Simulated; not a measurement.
Consider Ge.

```
Ge
1.0
     5.14898    0.00000    0.00000
     0.00000    5.14898    0.00000
     0.00000    0.00000    2.79483
Ge
4
Cartesian
  0.0000 0.0000 1.3974
  2.5745 2.5745 0.0000
  2.5745 0.0000 0.6987
  0.0000 2.5745 2.0961
```

Space group I4₁/amd; a cell that goes back to a database of computed crystals (as listed there, or changed since), not necessarily the ambient phase.

Computed with an electronic-structure code, Kohn-Sham DFT of a periodic cell, HSE06, built-in PAW.

Q: Predict the valence pseudo-density and electron localisation function between the atoms.

A: Ge–Ge (2.67 Å): ρ at the midpoint is about 0.34 e/Å³; the ELF peaks at about 0.65 between the atoms.
Ge–Ge (2.79 Å): the density is about 0.26 e/Å³ at the midpoint; the ELF reaches about 0.50 near the midpoint.

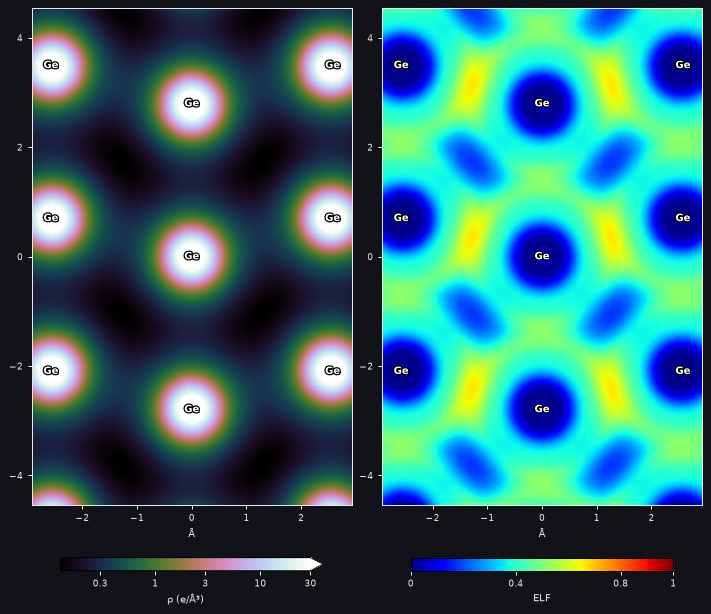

Computed valence pseudo-density and electron localisation function on the (100) plane of the conventional cell, in this order. 

Core electrons are frozen (PAW), and the valence fields are smoothed inside the atomic spheres.

The HSE06 band structure behind this (2 atoms in its input) needed 1.7 min (wall time) on one NVIDIA H100 GPU, with 2 threads of AMD EPYC 7R13 (Zen 3). The host was shared, so the time is rough. The program was a development build.
